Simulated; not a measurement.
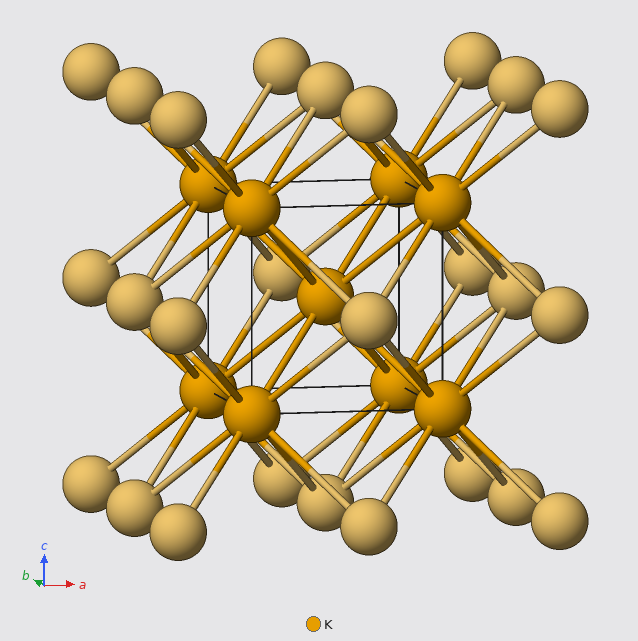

Drawn in the ball-and-stick manner and seen slightly off an axis. The lines enclose the conventional unit cell; boundary atoms appear with their images. Outside the box, the atoms bonded to those within are drawn, in fainter colours.

K, space group I4/mmm (No. 139), a = 5.08 Å, b = 5.08 Å, c = 5.39 Å, α = 90.00°, β = 90.00°, γ = 90.00°.

Calculation details: DFT PBEsol, scalar-relativistic, plane waves, PAW; wavefunction cutoff 420 eV, k-points about 0.12 Å⁻¹ apart, Gaussian smearing of 0.15 eV, no spin polarisation.

Question: What does the calculation say: metal or gapped?

Answer: No gap: in this calculation bands cross the Fermi level.

Question: What is the pressure at this volume?

Answer: The computed pressure is 0.1 GPa, close to zero.

The structure was taken from a measured structure from the Crystallography Open Database. The cell was then strained or its atoms displaced on purpose. A calculation with the program used it as input.

Time and hardware: the PBEsol single point behind this took 6 s on one thread (processor not recorded). The program was a development build.
